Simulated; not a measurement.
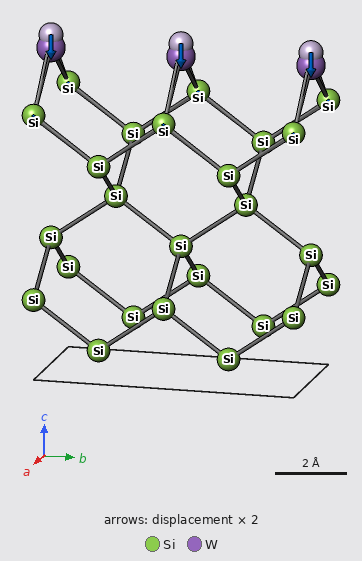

This is a constrained relaxation of a slab of composition Si₆W (cut from the Fd-3m phase). The starting structure is drawn faded, the final one solid; blue arrows show the displacements, magnified 2 times.

A ball-and-stick model of the 1 × 2 repeat of the cell, outlined in the plane, without the vacuum, seen slightly off an axis.

Case: W put at a bridge Si-Si site. The slab is the (1 0 0) face of Si with W on it. 3 atoms are held fixed.

The calculation used an electronic-structure code, DFT PBEsol, scalar-relativistic, plane waves, PAW. (plane-wave cutoff 420 eV; k-point mesh 8 × 8 × 1; occupations gaussian; smearing width 0.05 eV; collinear spin; dipole correction; atoms relaxed in a fixed cell; force threshold 0.03 eV/Å; at most 70 steps)

**Atoms of which element are displaced furthest, and by how much?**

Tungsten: up to 0.38 Å, against 0.05 Å for silicon.

**Describe the change and its energy.**

The energy falls by 0.584 eV per cell of the calculation in 3 accepted moves (4 points after the start). The largest force component left free by the constraints goes from 2.3 to 0.027 eV/Å. 1 step only repeated the SCF at the same geometry. The atom that moves furthest is the W atom (0.38 Å along the normal (−c)). By element the largest moves are W 0.38 Å, Si 0.05 Å. The cell doesn't change. Some distances before and after: Si–W 2.730 → 2.446 Å, Si–Si 2.337 → 2.366 Å. Among the angles between lasting bonds that change: W–Si–W 89.4° → 103.5°, Si–W–Si 89.4° → 103.5°, Si–Si–W 113.9° → 111.2°. The run took 4.5 min on 1 thread of Arm Neoverse V2, with other jobs on the host, peak memory 0.85 GiB.

Limits of the set-up: the periodic images lie only 3.8 Å apart, so the values are limited by the cell's size.
